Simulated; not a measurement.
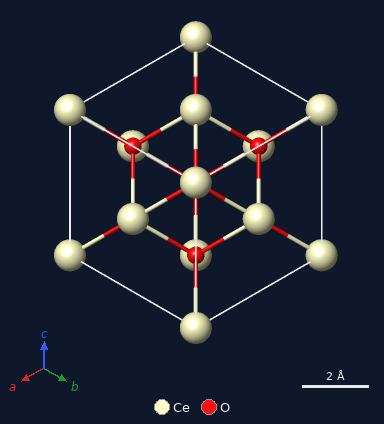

The image is a ball-and-stick drawing of a crystal, viewed along [111]. The conventional unit cell is drawn as a box.

Cell dimensions are a = 5.394 Å, b = 5.394 Å, c = 5.394 Å, α = 90.00°, β = 90.00°, γ = 90.00°.

The composition is CeO$_{2}$.

**Lattice type?**

Face-centred cubic.

**What is O bonded to?**

Four Ce in a tetrahedral arrangement at about 2.3 Å.

**Is the bonded network molecular, chain-like, layered or three-dimensional?**

The bonds build a three-dimensional framework.

Starting structure: a structure listed in the Materials Project. A relaxation with the program, DFT, HSE06, plane waves, PAW gave the geometry drawn.

Timing: the HSE06 relaxation behind this (3 atoms in its input) needed 3.5 min (wall time) on one NVIDIA H100 GPU, with 2 threads of AMD EPYC 7R13 (Zen 3). The host was shared with other jobs. The program was a development build.
